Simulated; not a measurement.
System: ZnCd3S4.

```
Zn Cd S
1.0
     5.79907   -0.00005   -0.00003
    -0.00005    5.80762    0.00000
    -0.00003    0.00000    5.80448
Zn Cd S
1 3 4
Direct
  0.00000 0.00000 0.00000
  0.00008 0.49982 0.49989
  0.50007 0.50012 0.99994
  0.50000 0.99994 0.50005
  0.76311 0.76303 0.23699
  0.76306 0.23694 0.76305
  0.23687 0.76300 0.76301
  0.23707 0.23690 0.23686
```

Space group P-43m; a structure from a database of computed crystals, not necessarily the ambient phase; changed on purpose from its base cell (all atoms moved at random, sigma 0.4 A a component; relaxed back).

Computed with an electronic-structure code, DFT PBE, scalar-relativistic, plane waves, PAW.

> What will maps of the valence pseudo-density and electron localisation function show?

Zn–S (2.38 Å): the density is about 0.47 e/Å³ at the midpoint; the ELF peaks at about 0.90 in the valence shell of S, 0.8 Å from its nucleus, and is about 0.55 at the midpoint.
Cd–S (2.56 Å): the density is about 0.4 e/Å³ at the midpoint; the ELF peaks at about 0.90 in the valence shell of S, 0.8 Å from its nucleus, and is about 0.35 at the midpoint.

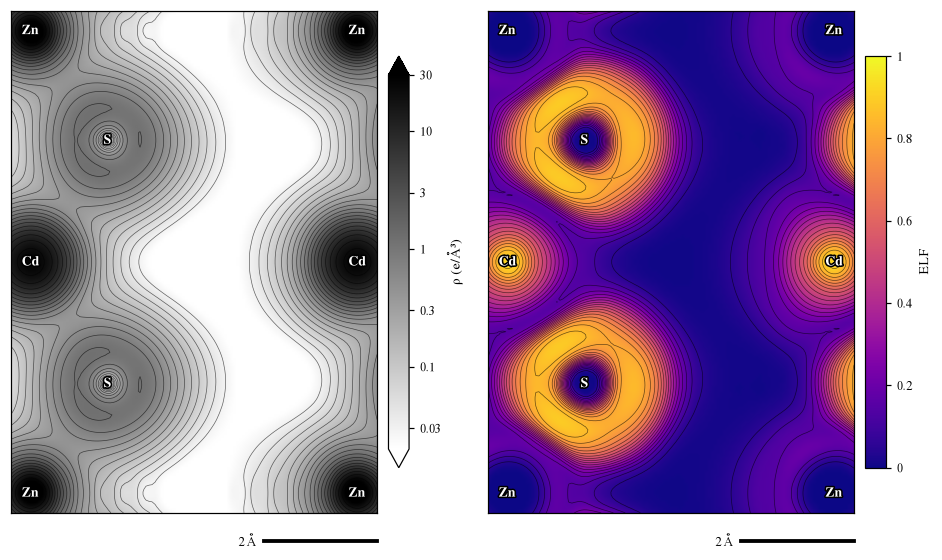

Computed valence pseudo-density and electron localisation function on the (011̄) plane of the conventional cell, in this order. 

The PBE cell relaxation behind this (8 atoms in its input) took 9 min on 2 threads of Arm Neoverse V2, with a peak memory of 1.1 GiB. Launch command: `dft run input.yaml --threads 2 --pin off --max-ram 5120MiB --backend cpu --events-out ev --progress --plain --runs-dir out`. The host was shared, so the time is rough. The program was a development build.
